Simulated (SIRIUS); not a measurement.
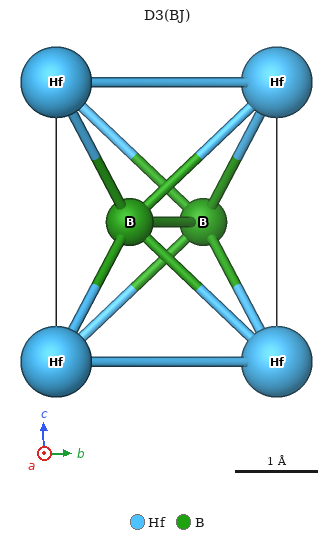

Solid HfB2 (set up in P6/mmm), relaxed (cell and atoms) with several dispersion corrections. The picture shows the result with D3(BJ). The picture is a ball-and-stick view of the cell of the calculation, seen along the a axis.

Computed with SIRIUS 7.12.0: PBEsol, dojo-sr-pbe-0.4.1-standard. Settings: plane-wave cutoff 1054 eV; k-point mesh 5 × 5 × 4; occupations fermi-dirac; smearing width 0.05 eV; optimiser BFGS; no spin polarisation.

```csv
dispersion correction,volume (Å³/atom),a (Å),c (Å)
none,?,?,?
D3(BJ),9.583,3.116,3.420
D4,9.669,3.127,3.426
D3,9.681,3.123,3.438
```

Question: One row is withheld. What does the calculation give there?

Answer: With none the volume is the largest of the series, above D3 (9.681). The calculation gives 9.794 Å³/atom (a = 3.137 Å, c = 3.449 Å). In order of volume: D3(BJ) < D4 < D3 < none; the spread is 2.2 %.

Timing: 4 timed runs behind this (inputs of 3 atoms) took 1.7 to 3.2 min of wall time each, on one thread of Intel Xeon Platinum 8259CL (Skylake/Cascade Lake). The hosts were shared, so the times are rough.
